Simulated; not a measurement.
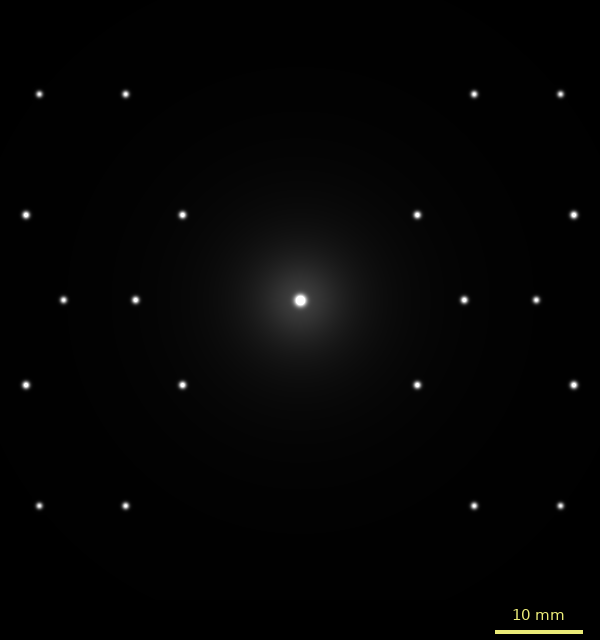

Simulated X-ray rotation photograph: Cu Kα radiation (λ = 1.5418 Å), cylindrical film of radius 30.0 mm unrolled, rotation axis vertical and normal to the beam, kinematic intensities without Lorentz or polarisation factors, the film spanning ±63° about the beam; spots down to d = 1.44 Å.

Q: What lattice repeat along the rotation axis do the layer lines give?

A: The first layer line lies 9.8 mm from the equator, so tan ν = 0.326, sin ν = 0.310 and the period is λ/sin ν = 4.98 Å. Further lines follow at 23.7 mm.

The crystal is RbH, space group Fm-3m (No. 225), a = 4.98 Å. Structure: the end point of a relaxation (final pressure about 20 GPa) with DFT, PAW plane waves, pbe.

Q: About which axis was it rotated?

A: About [001] (or an equivalent direction), whose length in the conventional cell is 4.980 Å.

Time and hardware: the run behind this (2 atoms in its input) took 7.9 s (wall time) on 2 threads of Arm Neoverse V2. The host was shared, and the program was a development build.
